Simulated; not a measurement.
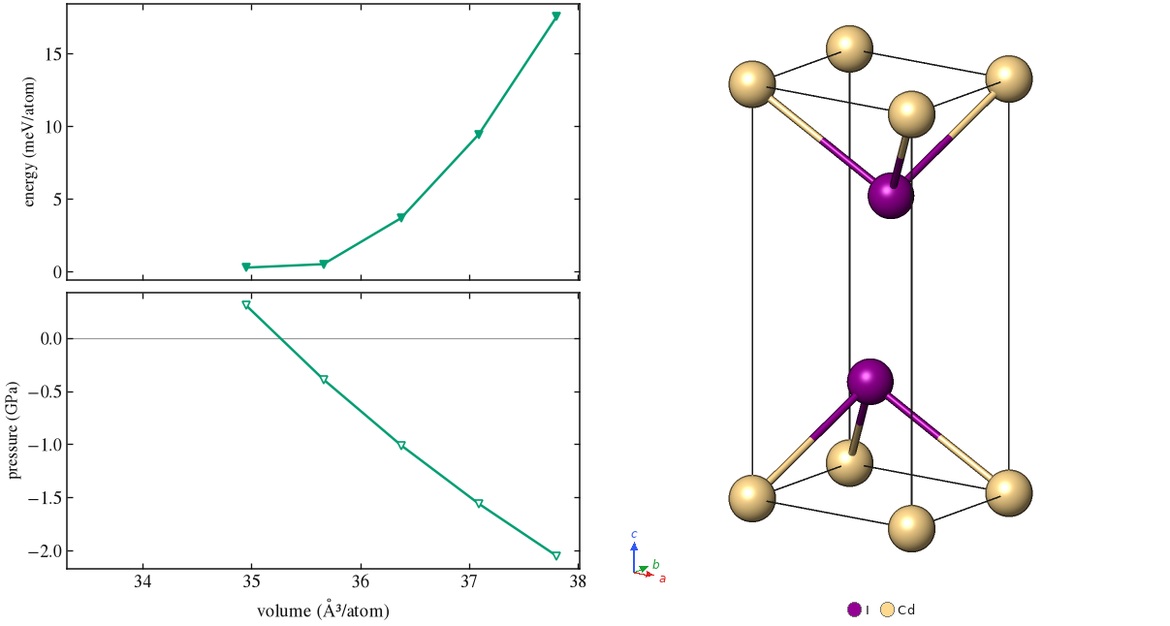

The plot gives the computed energy and pressure against volume for CdI₂, space group P-3m1 (No. 164). The conventional cell is drawn beside the plot.

Cell as given: a = 4.244 Å, b = 4.244 Å, c = 6.859 Å, α = 90.00°, β = 90.00°, γ = 120.00°; 3 atoms.

Calculation: all-electron LAPW DFT, no spin polarisation; energies at scaled volumes of the given cell, shape and fractions fixed, counted from the fit's minimum, third-order Birch-Murnaghan fit. Level: PBEsol.

- k mesh: 7×7×4
- occupations: Fermi–Dirac
- smearing width: 0.05 eV
- potentials: all electron LAPW, scalar relativistic
- program settings: basis error eV/atom 0.001

The points at volume 33.52 Å³/atom and 34.24 Å³/atom are left out of the plot. What values does the calculation give there?

```csv
volume (Å³/atom),energy (meV/atom),pressure (GPa)
33.52,10.21,2.00
34.24,3.37,1.10
```

Caveats: shape and atomic fractions are frozen while scaling, which makes layered, chain and framework solids too stiff.

The PBEsol equation of state behind this (3 atoms in its input) took 76 s (wall time) on 2 threads of Arm Neoverse V1. The host was shared, so the time is rough. The program was a development build.
